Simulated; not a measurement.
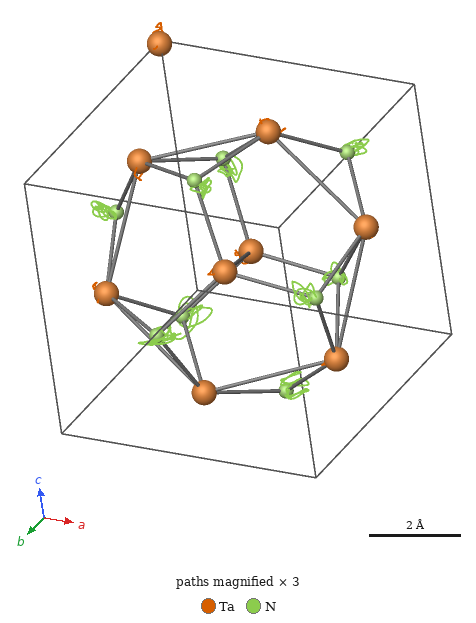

Molecular dynamics of an 18-atom cell of TaN, 268 fs long. It starts from the last geometry of an earlier run, with fresh velocities. Lines trace each atom's path, in the colour of its element; spheres stand at the starting positions. The excursions are magnified 3 times. Seen from a free direction in the simulation cell.

Method: DFT PBE, scalar-relativistic, plane waves, PAW. Run with plane-wave cutoff 420 eV; k-point mesh 3 × 3 × 3; Fermi-Dirac smearing 0.05 eV; Langevin thermostat (NVT); set temperature 450 K; time step 2 fs; friction 0.02 per fs.

> What do the traces tell about the motion?

Root-mean-square distances from the starting positions over the second half, with the common drift of all atoms taken out: N 0.11 Å, Ta 0.09 Å. That is small against the typical shortest distance between atoms in the first frame, about 2.1 Å: the atoms vibrate about their sites and the arrangement holds. The mean temperature in the second half is 457 K (standard deviation 115 K). The potential energy in the second half lies on average 22.3 meV per atom above the first frame. The mean pressure there is −1.7 GPa.

The run took 14 min on 4 threads of Arm Neoverse V1, with other jobs on the host, peak memory 0.93 GiB.
